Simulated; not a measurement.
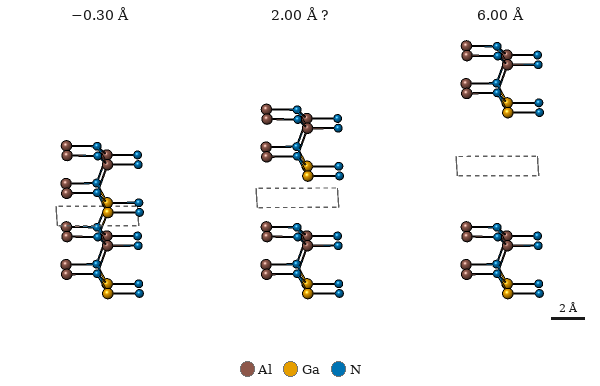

Energy scan for solid Al$_{3}$GaN$_{4}$ (Pm), in which the crystal is pulled apart rigidly along the normal of the (0 0 1) plane of the conventional cell, at a cut between a plane of Al/N below and one of Ga/N above, 1.81 Å apart. One cut stands in each cell, which starts 10.8 Å high; nothing is relaxed, and the dashed outline marks the cut. Style: ball-and-stick. Shown: the layers on both sides of the cut, from the side, nearly along the cut plane.

The calculation used DFT r2SCAN, scalar-relativistic, plane waves, PAW. Settings: plane-wave cutoff 500 eV; k-point mesh 5 × 7 × 2; occupations gaussian; smearing width 0.05 eV; no spin polarisation. Energies (free energies at the smearing named) are counted from the relaxed crystal.

```tsv
opening (Å)	ΔE per area (J/m²)
−0.30	1.85
−0.15	0.36
0.00	0.00
0.25	0.54
0.50	1.54
0.75	2.52
1.00	3.34
1.50	4.42
2.00	?
3.00	5.33
4.50	5.44
6.00	5.45
```

Fill in the missing row.

Answer. A straight line between the two neighbours gives 4.72 J/m². A cubic through the four nearest rows (1.00, 1.50, 3.00, 4.50) gives, with Lagrange weights, (−0.3571)(3.34) + (1.1111)(4.42) + (0.2778)(5.33) + (−0.0317)(5.44) = 5.03 J/m². The calculation gives 4.95 J/m², so the cubic is 0.08 J/m² too high and the straight line 0.23 J/m² too low, as the curve bends downwards here.

The whole profile:

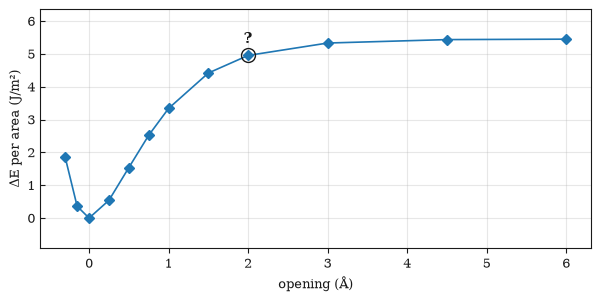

Cost: 12 of the runs behind this (r2SCAN single point; inputs of 16 atoms) took 25 to 57 s of wall time each (median 32 s), on 2 threads of Arm Neoverse V1. Launch command: `dft run input.yaml --threads 2 --pin off --max-ram 5120MiB --backend cpu --events-out ev --progress --plain --runs-dir out`. The hosts were shared, and the program was a development build.
